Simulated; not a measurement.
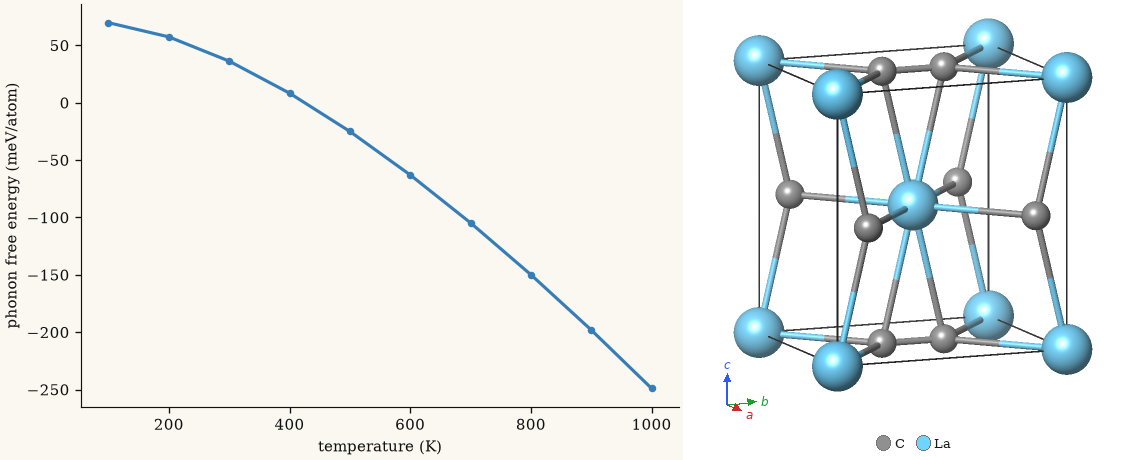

How it was computed, with an electronic-structure code: plane-wave density functional theory, PAW datasets, Gaussian smearing 0.15 eV: harmonic lattice thermodynamics at fixed volume from displacements in the supercell given. Level: PBEsol, no spin polarisation.

- PAW set: soft_2
- wave cutoff: 420 eV
- symmetry use: detected
- k mesh of unit cell: 12×12×12
- supercell: (2, 2, 2)

Cell as given: a = 4.108 Å, b = 4.108 Å, c = 4.108 Å, α = 122.10°, β = 108.43°, γ = 98.76°; 3 atoms.

Caption: Phonon free energy against temperature for LaC₂, space group Immm (No. 71). The conventional cell is drawn beside the plot.

The phonon free energy falls from 70 meV/atom at temperature 100 K to −249 meV/atom at 1000 K. The zero point phonon energy is 72.5 meV/atom.

Caveats: a metal or a gap under 0.1 eV, low and unstable modes depend on mesh and smearing.

Timing: the PBEsol phonon run behind this needed 4 min on 4 threads of Intel Xeon Platinum 8488C (Sapphire Rapids), with a peak memory of 3.9 GiB. The host was shared with other jobs. The program was a development build.
